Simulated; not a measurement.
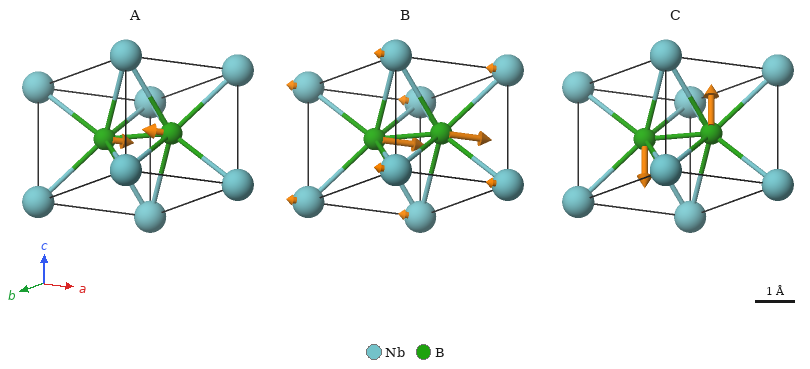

Three optical modes of solid NbB$_{2}$ at the zone centre, in no order (one member of each degenerate set). Displacements are drawn as orange arrows; their common scale and sign are arbitrary. The picture is a ball-and-stick view of the cell of the calculation, seen from a free direction.

All numbers below come from DFT PBEsol, scalar-relativistic, plane waves, PAW. Set-up: plane-wave cutoff 420 eV; k-point mesh 18 × 18 × 12; occupations fermi dirac; smearing width 0.15 eV; no spin polarisation.

The frequencies depend somewhat on the k-mesh and the smearing.

> Rank the modes by frequency, softest first.

B (428 cm⁻¹), C (554 cm⁻¹), A (807 cm⁻¹). B, E₁u: The B sublattice moves against the Nb sublattice, along a; the kinetic energy is shared as B 81 %, Nb 19 %. C, B₁g: The Nb atoms stay at rest; all motion is along c; atoms of one kind move against one another, with no net shift of their sublattice. A, E₂g: The Nb atoms stay at rest; all motion is along a; atoms of one kind move against one another, with no net shift of their sublattice; it stretches short B–B bonds (1.79 Å). The crystal is metallic in this run.

Time and hardware: the PBEsol phonon run behind this took 78 s on one thread of Arm Neoverse V2, with a peak memory of 1 GiB. The command was `dft run input.yaml --threads 1 --pin off --max-ram 4096MiB --backend cpu --events-out ev --progress --plain --runs-dir out`. The host was shared, and the program was a development build.
